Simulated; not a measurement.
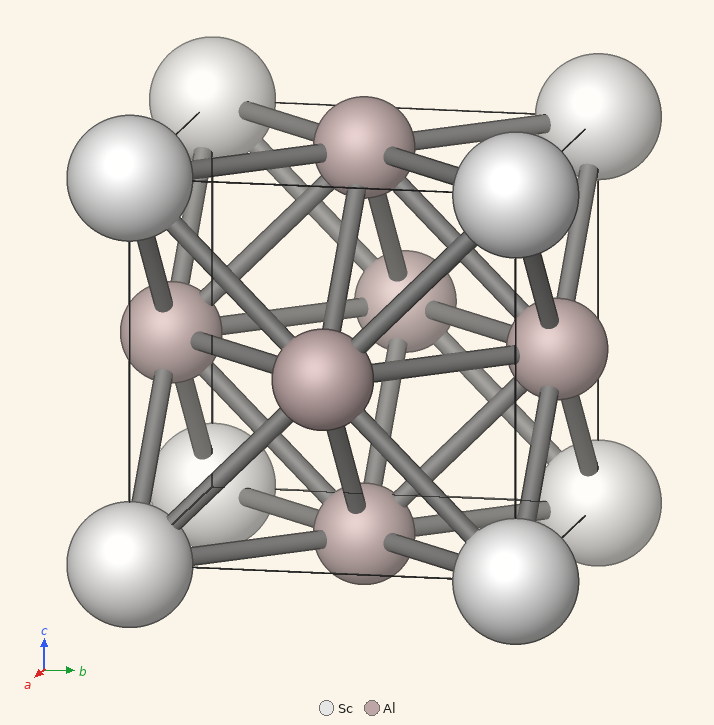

Figure: ball-and-stick view slightly off an axis. The parallelepiped is the conventional unit cell.

ScAl3, Cu₃Au (L1₂) type, space group Pm-3m (No. 221), a = 4.105 Å, b = 4.105 Å, c = 4.105 Å, α = 90.00°, β = 90.00°, γ = 90.00°. The structure was taken from a structure listed in the Materials Project. Earlier steps of the study may have refined or changed the cell and positions. A calculation with the program used it as input.

This one geometry was computed with an electronic-structure code (DFT, plane waves, PAW) at three levels of theory: PBEsol, PBE and r2SCAN.

Question: Which level gives the highest pressure at this volume, and what does that say about its equilibrium volume?

Answer: Highest: PBE (0.0 GPa), which points to the largest equilibrium volume. Lowest, with the smallest volume: PBEsol (-2.2 GPa). Levels within 0.5 GPa of each other can't be told apart.

Question: How does the band gap change with the level of theory?

Answer: All levels give a metal.

Question: Collect the results in a table.

Answer:
| level | cutoff (eV) | k-mesh of the run's cell | gap (eV) | pressure (GPa) |
| --- | --- | --- | --- | --- |
| PBEsol | 420 | 10×10×10 | metal | -2.2 |
| PBE | 420 | 10×10×10 | metal | 0.0 |
| r2SCAN | 500 | 10×10×10 | metal | -1.3 |

Gaps are taken on the k-mesh, the band path or extra points of each run.

Wall times with 4 atoms in the input: PBE single point, 16 s; PBEsol single point, 27 s; r2SCAN single point, 42 s. They ran on one thread of Intel Xeon 6975P-C (Granite Rapids). Launch command: `dft run input.yaml --threads 1 --pin off --max-ram 2560MiB --backend cpu --events-out ev --progress --plain --runs-dir out`. Each time covers all that its run computed. The hosts were shared, and the program was a development build.
